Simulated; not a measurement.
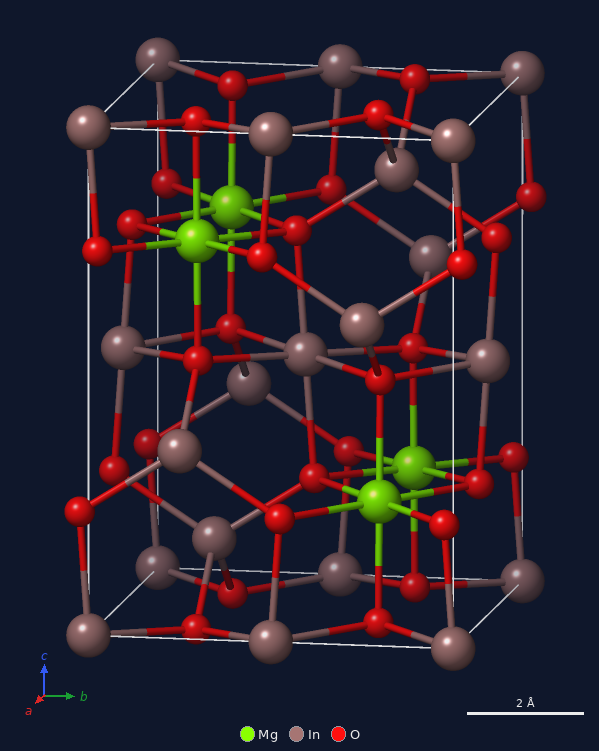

Ball-and-stick model, viewed slightly off an axis. The wireframe shows the conventional unit cell.

Edges and angles: a = 6.328 Å, b = 6.438 Å, c = 8.964 Å, α = 90.00°, β = 90.00°, γ = 90.00°.

The composition is MgIn₂O₄.

### Give the crystal system and centring.

Body-centred orthorhombic.

### What does the coordination shell of Mg look like?

Six O in an octahedral arrangement at about 2.1 Å.

### In how many dimensions do the bonds extend?

The bonds build a three-dimensional framework.

Starting structure: a structure listed in the Materials Project. Earlier steps of the study may have refined or changed the cell and positions. The program was used for an electronic-structure calculation on it.

At this level of theory the cell isn't at rest (stretched, at -6 GPa), so its distances can differ from those at equilibrium, the more so the softer the solid.

Cost: a run of the calculation behind this (14 atoms in its input) took 47 s of wall time on one thread of Intel Xeon 6975P-C (Granite Rapids). The host was shared with other jobs. The program was a development build.
